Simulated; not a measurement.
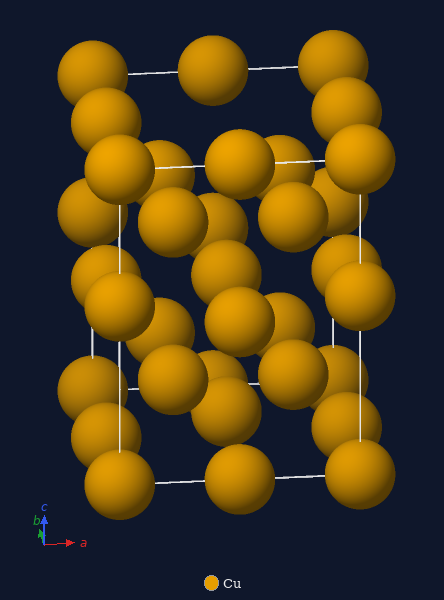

Spheres-only drawing of the structure, looking from a general direction. Lines trace the edges of the conventional unit cell.

Cell: a = 5.11 Å, b = 5.11 Å, c = 7.23 Å, α = 90.00°, β = 90.00°, γ = 90.00°.

The composition is Cu.

Q: To which lattice type does it belong?

A: Body-centred tetragonal.

Q: What space-group symmetry does the structure have?

A: I4mm (No. 107), with Cu on 2a, Cu on 8c, Cu on 4b and Cu on 2a.

The starting point was a structure as deposited in the Crystallography Open Database. The cell was then strained or its atoms displaced on purpose. It was run through an electronic-structure code as a DFT input.

At this level of theory the run's own cell isn't at rest (compressed, at 7 GPa and force components up to 3.9 eV/Å), so its distances can differ from those at equilibrium, the more so the softer the solid.

The PBE single point behind this (8 atoms in its input) took 55 s on 2 threads of Intel Xeon Platinum 8375C (Ice Lake), with a peak memory of 1.2 GiB. The host was shared, and the program was a development build.
